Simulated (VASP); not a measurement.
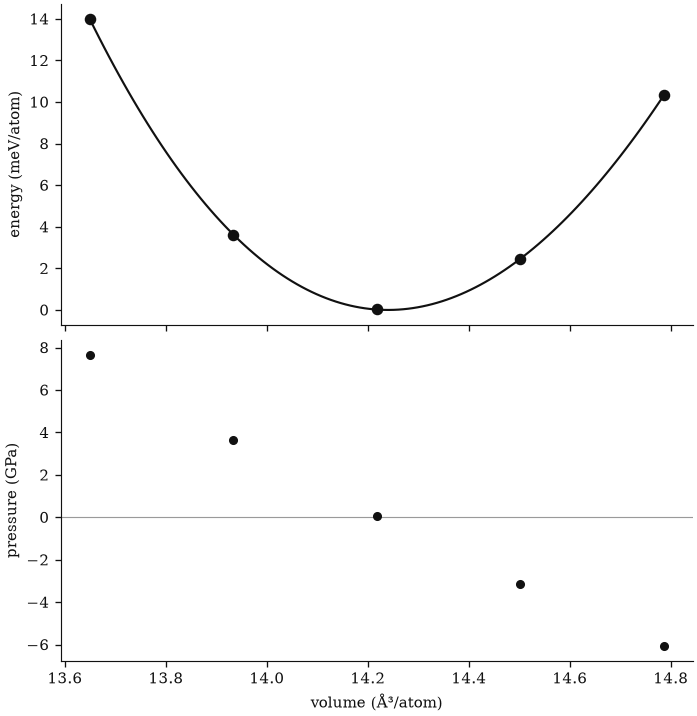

Calculation (VASP 6.6.1): plane-wave DFT, no spin polarisation; energies at scaled volumes of the given cell, shape and fractions fixed, counted from the fit's minimum, third-order Birch-Murnaghan fit. Level: PBEsol.

- k mesh: 6×6×6
- occupations: Gaussian
- smearing width: 0.02 eV
- potentials: VASP PAW PBE potentials, recommended
- wave cutoff: 520 eV

Cell as given: a = 4.143 Å, b = 4.143 Å, c = 4.143 Å, α = 90.00°, β = 90.00°, γ = 90.00°; 5 atoms.

Energy and pressure against volume for ZrPbO₃, space group Pm-3m (No. 221).

A third-order Birch–Murnaghan fit gives V0 = 14.24 Å³/atom, B0 = 169 GPa and B′ = 4.5. The energy is 13.99 meV/atom at volume 13.65 Å³/atom and 10.34 meV/atom at 14.79 Å³/atom; the lowest computed point is at volume 14.22 Å³/atom (0.02 meV/atom), and no other minimum shows among the points. The pressure falls from 7.66 GPa at volume 13.65 Å³/atom to −6.07 GPa at 14.79 Å³/atom, and changes sign near 14.22 Å³/atom.

Limits of the calculation: spin-orbit coupling left out, heavy elements.

Input of the run:
```
SYSTEM = ZrPbO3
PREC = Accurate
ENCUT = 520
EDIFF = 1E-6
ISMEAR = 0
SIGMA = 0.02
LREAL = .FALSE.
LASPH = .TRUE.
NELM = 60
ALGO = Normal
ISIF = 2
LWAVE = .FALSE.
LCHARG = .FALSE.
GGA = PS
KPAR = 2
```

Launched with:
```bash
cat potpaw_PBE.64/Pb_d/POTCAR potpaw_PBE.64/Zr_sv/POTCAR potpaw_PBE.64/O/POTCAR > POTCAR
mpirun -np 2 vasp_std > vasp.out
```

Run times: 6 timed runs behind this (PBEsol equation of state; inputs of 5 atoms) took 23 s to 2.1 min of wall time each (median 25 s), on 2 MPI ranks of AMD EPYC 7R43 (Zen 3). The hosts were shared, so the times are rough.
